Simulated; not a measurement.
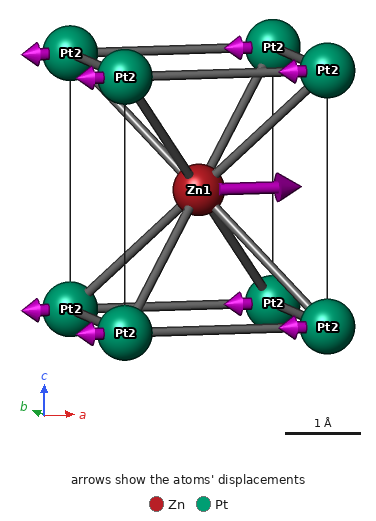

One vibrational mode of solid ZnPt at the zone centre. The purple arrows are the displacements of the atoms (eigenvector over the root of the mass), of arbitrary overall length and sign. Style: ball-and-stick. Shown: the cell of the calculation, slightly off an axis.

Computed with DFT PBEsol, scalar-relativistic, plane waves, PAW.

Input
```yaml
crystal:
  lattice:
    - [2.8325398806, 0.0, 0.0]
    - [0.0, 2.8325398806, 0.0]
    - [0.0, 0.0, 3.4802373571]
  atoms:
    - { symbol: Zn, position: [0.5, 0.5, 0.5] }
    - { symbol: Pt, position: [0.0, 0.0, 0.0] }
basis:
  ecutwfc: 420
kpoints:
  mp_grid: { grid: [14, 14, 12] }
hamiltonian:
  xc: pbesol
scf:
  occupations: { method: fermi_dirac, width: 0.15 }
output:
  eigenvalues: true
phonons:
  method: dfpt
  eigenvectors: true
```

Run as
```bash
dft run input.yaml --threads 1 --pin off --max-ram 3072MiB --backend cpu --events-out ev --progress --plain --runs-dir out
```

The frequencies depend somewhat on the k-mesh and the smearing.

Question: What mode is this, and where does it lie in the spectrum?

Answer: This is the E_u mode (doubly degenerate; one member of the set is drawn) at 159 cm⁻¹, the lowest optical level, infrared-active by symmetry. The Zn sublattice moves against the Pt sublattice, along a; the kinetic energy is shared as Zn 75 %, Pt 25 %. In this calculation the crystal has no gap, so free carriers would screen its infrared response.

Time and hardware: a run of the PBEsol phonon calculation behind this took 71 s of wall time on one thread of Arm Neoverse V2, with a peak memory of 0.97 GiB. The host was shared, and the program was a development build.
